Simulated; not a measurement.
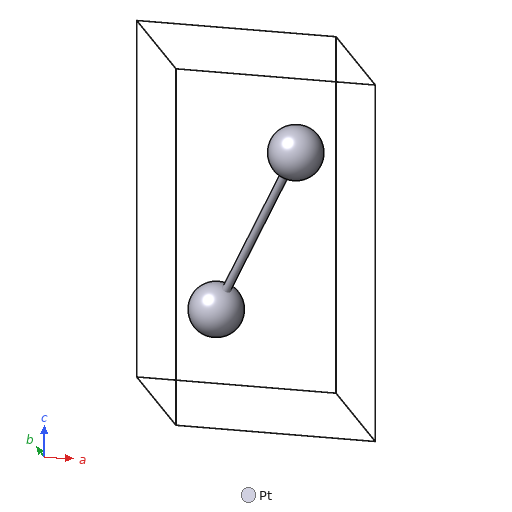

System: Pt, space group P6_3/mmc (No. 194). The picture shows the cell.

The given structure:
```xyz
2
Lattice="2.7607 0.0000 0.0000 -1.3803 2.3908 0.0000 0.0000 0.0000 4.7921" Properties=species:S:1:pos:R:3 pbc="T T T"
Pt    1.3803    0.7969    3.5941
Pt    0.0000    1.5939    1.1980
```

Method: biaxial strain in the xy plane and strain along z of a crystal, fractional coordinates fixed, by plane-wave density functional theory with PAW datasets, free energies less that of the undisturbed cell, pressure positive in compression. Level: PBEsol, no spin polarisation.

- wave cutoff: 420 eV
- k mesh: 18×18×10
- occupations: Gaussian
- smearing width: 0.15 eV
- k shift: (0, 0, 0) (mesh steps)
- start: as given

What does the calculation give for the map of the energy change and pressure over strain zz and strain xx = yy? The grid: strain zz −0.08, −0.04, 0, 0.04, 0.08 ; strain xx = yy −0.08, −0.04, 0, 0.04, 0.08.

At the origin a neighbouring grid point lies 17 meV/atom lower, so the given structure isn't at the minimum of this landscape. The energy change is least, −17 meV/atom, at strain zz of −0.04 and strain xx = yy of 0, and largest, 709 meV/atom, at strain zz of 0.08 and strain xx = yy of 0.08. Near the origin the softest direction lies along strain zz, turned by about 19° so that strain xx = yy takes the opposite sign; the curvature across the valley is 7.1 times that along it. The pressure is least, −36 GPa, at strain zz of 0.08 and strain xx = yy of 0.08, and largest, 101 GPa, at strain zz of −0.08 and strain xx = yy of −0.08.

Energy change (meV/atom); rows strain xx = yy, columns strain zz:
|  | −0.08 | −0.04 | 0 | 0.04 | 0.08 |
| --- | --- | --- | --- | --- | --- |
| −0.08 | 696 | 464 | 346 | 307 | 321 |
| −0.04 | 205 | 68 | 21 | 36 | 93 |
| 0 | 30 | −17 | 0 | 63 | 156 |
| 0.04 | 49 | 84 | 159 | 263 | 388 |
| 0.08 | 187 | 289 | 415 | 557 | 709 |

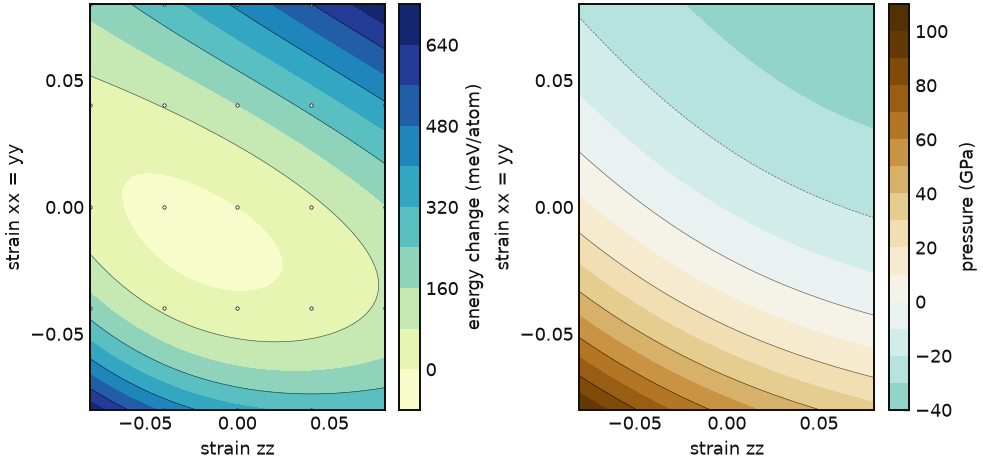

Caveats: reference crystal is not relaxed.

Time and hardware: 25 of the runs behind this (PBEsol single point; inputs of 2 atoms) needed 11 to 18 s of wall time each (median 13 s), on one thread of Intel Xeon at 2.5 GHz (Skylake/Cascade Lake). Launch command: `dft run input.yaml --threads 1 --pin off --max-ram 2560MiB --backend cpu --events-out ev --progress --plain --runs-dir out`. The hosts were shared, and the program was a development build.
